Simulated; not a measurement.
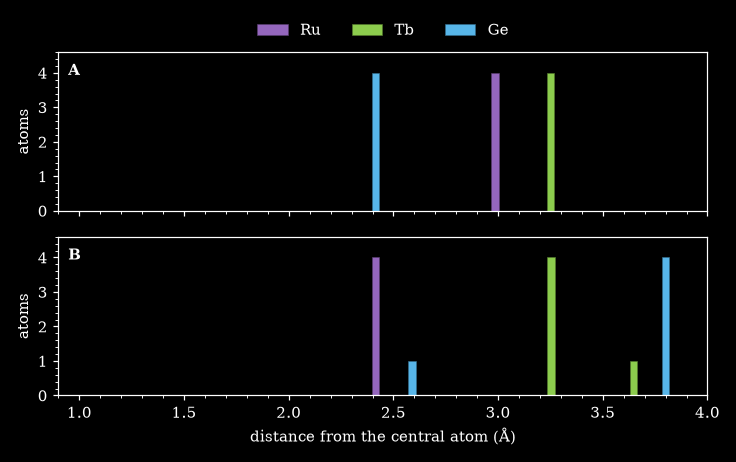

Neighbour shells computed from the structure of TbGe₂Ru₂: each bar gives the number of atoms of one element at one distance (within 0.03 Å) from a central atom. Basis of the simulation: the input geometry of an electronic-structure calculation (not necessarily at equilibrium).

```
a = 4.221 Å, b = 4.221 Å, c = 9.879 Å, α = 90.00°, β = 90.00°, γ = 90.00°
Ru1  0.0000  0.5000  0.2500
Ru2  0.5000  0.0000  0.2500
Tb3  0.0000  0.0000  0.0000
Ge4  0.0000  0.0000  0.3690
Ge5  0.5000  0.5000  0.1310
Ru6  0.5000  0.0000  0.7500
Ru7  0.0000  0.5000  0.7500
Tb8  0.5000  0.5000  0.5000
Ge9  0.5000  0.5000  0.8690
Ge10  0.0000  0.0000  0.6310
```

Which atom of the list is the centre of each panel?

panel A: Ru1 (or an equivalent site: Ru2, Ru6, Ru7); panel B: Ge4 (or an equivalent site: Ge5, Ge9, Ge10).

Read off the nearest shells (six at most) of each panel.

Panel A: 4 Ge at 2.42 Å, 4 Ru at 2.98 Å, 4 Tb at 3.25 Å
Panel B: 4 Ru at 2.42 Å, 1 Ge at 2.59 Å, 4 Tb at 3.25 Å, 1 Tb at 3.65 Å, 4 Ge at 3.80 Å

Run time: the calculation behind this (5 atoms in its input) took 53 s of wall time on 2 threads (processor not recorded). The program was a development build.
